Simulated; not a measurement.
## Single-point calculation, with input and output: Ti₂₇PO₂₆ (part 3 of 3)

Ti₂₇PO₂₆ (defect cell, 54 atoms in the cell); DFT PBE, scalar-relativistic, plane waves, PAW, spin-polarised; cutoff 420 eV, 3×3×2 k-mesh, Gaussian smearing of 0.05 eV, collinear spins. The structure derives from a Materials Project entry.

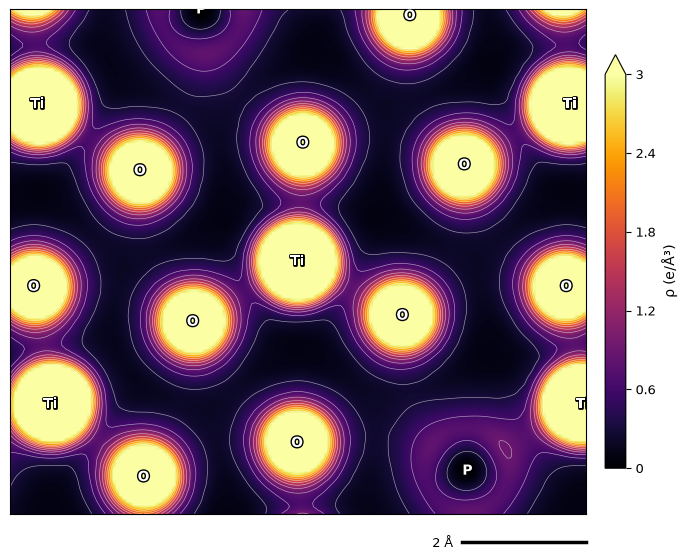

**Figure 1.** Valence electron density on the (001) plane of the calculation cell. Ti–O (1.91 Å): ρ is about 0.8 e/Å³ halfway. Ti–P (2.17 Å): ρ at the midpoint is about 0.75 e/Å³. Ti–O (1.97 Å): the density is about 0.68 e/Å³ at the midpoint. Away from the nuclei the density in this plane falls to 0.08 e/Å³ at its lowest. The plotted fields are those of the smooth pseudo-waves, so they aren't physical inside the PAW spheres.

Timing: the run behind this (54 atoms in its input) took 6.2 min of wall time on 8 threads of Arm Neoverse V1, with a peak memory of 7.1 GiB. The host was shared, and the program was a development build.
